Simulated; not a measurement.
Single-point calculation of Ti$_{48}$NO$_{8}$ (charge −1) (part 2 of 3)

Continued. System: Ti$_{48}$NO$_{8}$ (defect cell, 57 atoms in the cell, total charge −1). Method: DFT PBE, scalar-relativistic, plane waves, PAW, spin-polarised; cutoff 420 eV, 3×3×1 k-mesh, Gaussian smearing of 0.05 eV, collinear spins. The structure derives from an entry of the Crystallography Open Database.

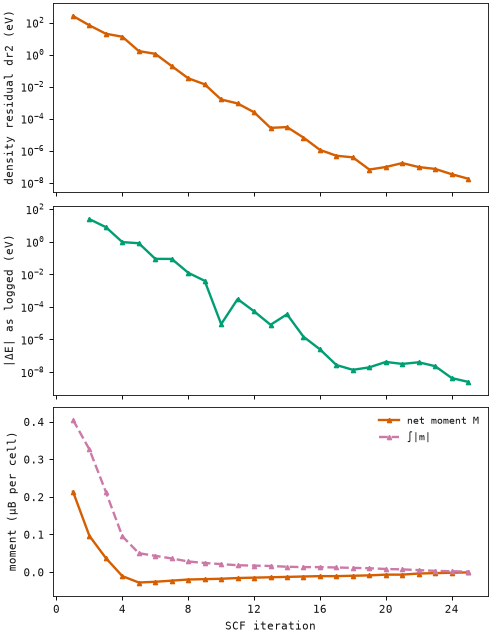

*Convergence of the self-consistent field: density residual dr2, size of the energy change and magnetic moment against the SCF iteration.*

The residual falls almost steadily, with no more than small rises. The net moment goes from 0.2 to 0.0 μB per cell, and ∫|m| falls to zero.

```
WARN: the starting moments were not kept: the SCF closed with an absolute magnetisation of 1.3e-3 μB, where they sum to 1.4 μB in size (7 sites). That is at most 0.1 of that sum. Measured as dr2_m measures the in/out step, that magnetisation stands 2.0e-8 eV from none, at or under the dr2_threshold of 1.0e-7 eV: it is no larger than a step whose dr2_m would equal this threshold. The system may hold no moment; this SCF shows only that its start led to no more than that. To try another start: raise the starting moments (crystal.atoms[].spin, magnetization.per_species, magnetization.initial_magnetization, or on a non-collinear deck that types none of these the spinor_matrix: blocks that start its atoms; where the total moment is fixed, keep their sum and leave initial_magnetization as it is; typed ones take the place of any that the run laid by itself, positive ones on a crystal's lanthanoids without a Hubbard term where scf.initial_density.shell_occupations: [] is typed) or, if the notice of its spin-set hold's release reads "site moments contracting" or "site moments show no strong build", lengthen the hold (scf.mixing.spin_hold: { on: { confirm: 4 } }). Each may lead to a state that holds a moment. A second SCF, from the converged charge density, with the starting moments and any scf.initial_density.shell_occupations laid on it anew, would have followed, and was not run: the deck does not ask for one (magnetization.retry_lost_moments is false, the default). To let it run, set magnetization.retry_lost_moments: true and run the deck again, where that key's refused combinations let it; where memory then withholds it, that run's warning says so.
SCF converged after 25 iterations
Magnetization: -0.0012 μB (314.9994 up, 315.0006 down)
Absolute magnetization: 0.0014 μB (∫|ρ↑−ρ↓|, with the PAW one-centre terms)
Spin contamination: 0.0000 ħ² per cell (⟨S²⟩ above its minimum at these occupations)
Per-site moments (μB) at R_I (Å): [(-1.3434338622698909e-5, 0.8483226700751902), (-2.827958737544139e-5, 0.8664907013237274), (-1.0190206180249184e-6, 0.8634106992425058), (5.886914249722658e-7, 0.8641128799092634), (-8.987115358334419e-6, 0.8610520937138327), (-7.6119974754708686e-6, 0.860075483238305), (-2.8131018163671216e-5, 0.8684632105448328), (-1.944392785295091e-5, 0.8632830711307817), (-2.9858518713885383e-5, 0.8682644370409692), (-2.0583616445633847e-5, 0.8633716150298959), (-1.5983691509864414e-6, 0.8632262242270544), (3.345696765201949e-7, 0.863703616177743), (-1.3414515394276611e-5, 0.8478988326842606), (-2.752085077669344e-5, 0.8666802969990223), (-9.120719342041105e-6, 0.8608361741789915), (-7.386949097854679e-6, 0.859930528273772), (-1.333387139652762e-5, 0.8475977090347135), (-2.8331568866107036e-5, 0.8666422258465758), (-2.8263319303150815e-5, 0.8684123154441011), (-1.9204718387394742e-5, 0.8631485624741835), (-9.570605633556767e-7, 0.8637150742244978), (6.12369297095744e-7, 0.8636875307872677), (-9.247314257599167e-6, 0.8612234492543824), (-7.703331488753507e-6, 0.8600481193527817), (-1.431060816878132e-6, 0.8632892816041698), (4.4171945756157686e-7, 0.863798011405622), (-2.9272297704539565e-5, 0.8681686754379819), (-2.0363030373756083e-5, 0.8633593009639644), (-1.3030276751639818e-5, 0.8482836430292517), (-2.731700784515301e-5, 0.8664583879130352), (-9.010634579655059e-6, 0.8609238347455556), (-7.433092358809046e-6, 0.8600423022291722), (-1.350992892643686e-5, 0.8476940774405725), (-2.790986118286958e-5, 0.8666688924637904), (-2.823430041956488e-5, 0.8684317250418149), (-1.9106638901226676e-5, 0.8633398046910828), (-9.136181598269114e-6, 0.8609537375253389), (-7.577409458210737e-6, 0.8599921634672647), (-1.141545751055582e-6, 0.8636806382758865), (5.5292936656336e-7, 0.8636873948499909), (-1.3618545383701744e-5, 0.8476288378168036), (-2.887102863708607e-5, 0.8666307295416578), (-1.074748792963319e-6, 0.8634935994048806), (5.579484292793737e-7, 0.8638545221850912), (-2.8646741734694444e-5, 0.8682875825409196), (-1.9532600069154467e-5, 0.8632814355512969), (-9.14772129682468e-6, 0.8611711566301621), (-7.768286958097596e-6, 0.859867848552103), (6.975690416666371e-7, 0.8587215380781723), (6.97665380175713e-7, 0.85899424471715), (-9.024101151133447e-7, 0.8632262242270544), (-9.022099838213018e-7, 0.8632892816041698), (6.622401012210521e-7, 0.8587574495075817), (6.647039904198507e-7, 0.8590331312121415), (6.609407651852307e-7, 0.8587105957028587), (6.546349114803606e-7, 0.8584798141507718), (-3.5816706116685802e-6, 0.8475977090347135)]
Free energy (F): -124922.394337 eV
Harris-Foulkes:  -124922.394337 eV  (|F-HF|=1.59e-8)
Internal energy: -124922.321796 eV  (E = F + TS)
E sigma→0 (E₀):  -124922.358067 eV
Entropy (-TS):   -0.072541 eV (-1.273 meV/atom)
Fermi energy:    13.576400 eV
--- Per-component energies (eV) ---
  E_band       = -7325.891907
  E_kinetic    = 14645.140143
  E_local      = -41869.122311  (includes V_loc(G=0)·N_el)
  E_nonlocal   = 802.480828
  E_hartree    = 17154.682223
  E_xc         = -5351.992410
  E_vxc        = -6715.080950  (∫ρ·V_xc dr)
  E_paw        = -51673.027846  (= ΣΔE_a)
  E_vpaw       = -8498.701252  (= ΣTr[D̂ρ^β])
  E_aug_tail   = 0.024733  (compensation charges beyond the density's cutoff)
  E_ewald      = -58630.507155
  E_smearing   = -0.072541  (= −TS)
  E_closure    = -0.000000  (closes the sum)
  E_deformation_potential = -22.792021  (in the stress; not in F)
  Σ components = -124922.394337   (vs F -124922.394337, Δ=0.00e0)
--- Forces (eV/Å), atoms counted from 1 ---
  atom   1  Ti    -0.02176734     0.01089789     0.01871940
  atom   2  Ti    -0.00828654    -0.01180790     0.00540671
  atom   3  Ti     0.01833169     0.00296753    -0.02670797
  atom   4  Ti     0.00254841     0.00140570    -0.02226892
  atom   5  Ti     0.00657775     0.00383829    -0.02721158
  atom   6  Ti    -0.00617534     0.01014057    -0.02839139
  atom   7  Ti     0.00234171     0.00925616    -0.02023361
  atom   8  Ti    -0.00753486    -0.02176115    -0.01286347
  atom   9  Ti    -0.01129450    -0.00464793    -0.02035718
  atom  10  Ti     0.01179184     0.00514740    -0.00888933
  atom  11  Ti    -0.00946180     0.01555414    -0.02871051
  atom  12  Ti    -0.01312585     0.00628075    -0.02255515
  atom  13  Ti     0.01378392    -0.02199773     0.01100148
  atom  14  Ti     0.00889012     0.00547616     0.00453810
  atom  15  Ti    -0.00365489     0.00670399    -0.02875708
  atom  16  Ti    -0.00096246    -0.00099828    -0.02763196
  atom  17  Ti     0.00690289     0.02064414     0.01903573
  atom  18  Ti     0.00249197     0.00513343    -0.01469703
  atom  19  Ti     0.00798046    -0.00157280    -0.00529372
  atom  20  Ti    -0.01165814     0.00894784    -0.01966837
  atom  21  Ti    -0.00112553    -0.01193679    -0.02531618
  atom  22  Ti     0.00185745    -0.01492654    -0.02577294
  atom  23  Ti    -0.00325155    -0.00429677    -0.01999911
  atom  24  Ti     0.00999431    -0.00054397    -0.03669783
  atom  25  Ti     0.01011017    -0.01766305     0.03098274
  atom  26  Ti    -0.00091683    -0.01262583     0.01808105
  atom  27  Ti    -0.01253347    -0.01484381     0.02543335
  atom  28  Ti     0.01208097     0.01160272     0.00727353
  atom  29  Ti    -0.01501051     0.01179986    -0.01152456
  atom  30  Ti     0.00693765     0.00947652    -0.01711545
  atom  31  Ti    -0.00260682    -0.00478565     0.03065136
  atom  32  Ti    -0.00954862    -0.00132379     0.02639685
  atom  33  Ti     0.02875738    -0.00037761    -0.01439389
  atom  34  Ti     0.00333043    -0.00702253     0.01368054
  atom  35  Ti    -0.00139975     0.01193299     0.00646063
  atom  36  Ti     0.00407598    -0.01015466     0.02203452
  atom  37  Ti    -0.01286247    -0.00070333     0.02830190
  atom  38  Ti     0.00292053     0.00487705     0.02992342
  atom  39  Ti    -0.00900120     0.00717032     0.02224155
  atom  40  Ti    -0.01124630     0.01214715     0.02730672
  atom  41  Ti    -0.01309665    -0.02056035    -0.02133666
  atom  42  Ti    -0.01116348    -0.00659717     0.00892966
  atom  43  Ti     0.01277976     0.01024809     0.02957869
  atom  44  Ti     0.01309257     0.00494099     0.02023228
  atom  45  Ti     0.01216293    -0.00619060     0.01222778
  atom  46  Ti    -0.01876885     0.00494725     0.01767032
  atom  47  Ti     0.00684792     0.00645444     0.02566920
  atom  48  Ti     0.00937717    -0.00971264     0.02698512
  atom  49  O      0.00493805    -0.01499836    -0.01338538
  atom  50  O     -0.00768142     0.01417166     0.01336111
  atom  51  O     -0.00012574    -0.00332017     0.00593919
  atom  52  O     -0.00114113     0.00177426    -0.00595424
  atom  53  O      0.00706053     0.00701166    -0.01132496
  atom  54  O     -0.00729067    -0.00673201     0.01072047
  atom  55  O     -0.01010067    -0.00232003    -0.01246360
  atom  56  O      0.01001521     0.00451449     0.01323862
  atom  57  N      0.00479798    -0.00108500    -0.00249848
  max |Σ_I F_I| component: 4.30e-5 eV/Å
--- Band table (eV; the first three rows and the last of 10) ---
  k-point 0 ↑: bands = ["-43.1769", "-43.1313", "-43.1244", "-43.1240", "-43.1133", "-43.1130", "-43.1089", "-43.1058", "-43.1044", "-43.0959", ... 169 levels left out ..., "-19.1321", "-19.1308", "-19.1305", "-19.1281", "-19.1257", "-19.1243", "-19.1240", "-19.1172", "-19.0986", "-19.0984", "-19.0880", "-19.0736", "-19.0735", "-7.0131", "-6.9887", "-6.9882", "-6.9871", "-6.9864", "-6.9859", "-6.9317", "-6.9279", "-1.3524", "6.3609", "6.4029", "6.4033", "6.4422", "6.5666", "6.5669", "6.5801",
      "6.5912", "6.5928", "6.5934", "6.6180", "6.6181", "6.6223", "6.6265", "6.6267", "6.6313", "6.6403", "6.6915", "6.6920", "6.7379", "6.7381", "6.7691", "6.7694", "6.7760", "8.3607", "8.5184", "8.5500", "8.5516", "10.2766", "10.2893", "10.3554", "10.3947", "10.3949", "10.4670", "10.4673", "10.5417", "11.0006", "11.0009", "11.2105", "11.2150", "11.2152", "11.2314", "11.3381", "11.3382", "11.4086", "11.4327", "11.4648",
      "11.4658", "11.5633", "11.5636", "11.6177", "11.8652", "11.8655", "11.9197", "11.9837", "12.0496", "12.0770", "12.0773", "12.1210", "12.1890", "12.1891", "12.1964", "12.2090", "12.2096", "12.2905", "12.2906", "12.3023", "12.3184", "12.4718", "12.5267", "12.5297", "12.5306", "12.5582", "12.5632", "12.5878", "12.6001", "12.6006", "12.6334", "12.6341", "12.6391", "12.6400", "12.6963", "12.7027", "12.7029", "12.7513", "12.7520", "12.7745",
      "12.9148", "12.9234", "12.9236", "12.9373", "12.9694", "12.9705", "13.0050", "13.0262", "13.0280", "13.0286", "13.0671", "13.0680", "13.1621", "13.1628", "13.1854", "13.2270", "13.2363", "13.2367", "13.3206", "13.3207", "13.3338", "13.3551", "13.3552", "13.3723", "13.4099", "13.4105", "13.4755", "13.5552", "13.5562", "13.5876", "13.7951", "13.8515", "13.8530", "13.8667", "13.8680", "13.9208", "13.9211", "14.1399", "14.1576", "14.1693",
      "14.1697", "14.2608", "14.2618", "14.2682", "14.2689", "14.2730", "14.2989", "14.2994", "14.3259", "14.3792", "14.3798", "14.4386", "14.4398", "14.4409", "14.5095", "14.5184", "14.5696", "14.5699", "14.6190", "14.6197", "14.6384", "14.7067", "14.7398", "14.7403", "14.7684", "14.7688", "14.7948", "14.8813", "14.8818", "14.8874", "14.8876", "14.9609", "14.9754", "14.9760", "14.9791", "15.0049", "15.0609", "15.0625", "15.1222", "15.1228",
      "15.1247", "15.1638", "15.1715", "15.1721", "15.1797", "15.2074", "15.2299", "15.2303", "15.2503", "15.2506", "15.2636"]
```

The run behind this (57 atoms in its input) took 13 min of wall time on 8 threads of Arm Neoverse N1, with a peak memory of 11 GiB. The command was `dft run input.yaml --threads 8 --pin off --max-ram 16384MiB --backend cpu --events-out ev --progress --plain --runs-dir out`. The host was shared, so the time is rough. The program was a development build.
